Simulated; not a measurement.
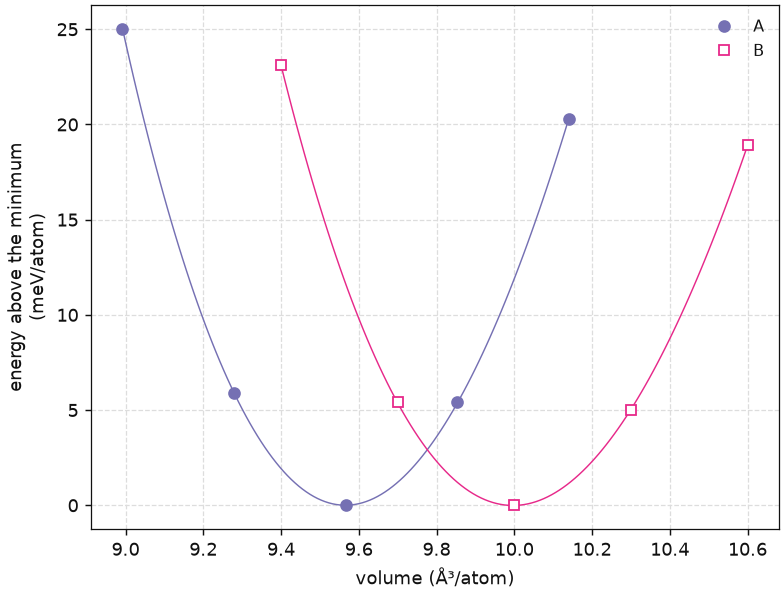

The figure compares two calculations of the energy above the minimum against volume, each curve from its own zero. The first is for FeO, space group Fm-3m (No. 225).

The cell holds 2 atoms.

How it was computed, with an electronic-structure code: third-order Birch-Murnaghan fit to density functional energies at scaled volumes of the given relaxed cell, shape and atoms relaxed at each volume; energies count from the fitted minimum; plane waves with PAW datasets, Γ-centred k mesh. Level: PBEsol, collinear spin. The state reached is ferromagnetic.

wave cutoff 420 eV; k mesh 18×18×18; occupations Gaussian; smearing width 0.1 eV.

In the second, the level changes from PBEsol to PBE. The second calculation uses k mesh 16×16×16.

**Which of A and B is the second calculation, and what did the change do?**

B. The equilibrium volume rises from 9.57 to 10.00 Å³/atom (+4.5 %) and the bulk modulus falls from 209 to 186 GPa (−11 %).

For both, limits of the calculation: another magnetic order may lie lower.

V0 and the bulk modulus come from third-order Birch–Murnaghan fits.

Timing: 10 of the runs behind this (inputs of 2 atoms) took 8 s to 1.9 min of wall time each (median 39 s), on 1 to 4 threads of Arm Neoverse V1 or Arm Neoverse V2. The hosts were shared with other jobs. The program was a development build.
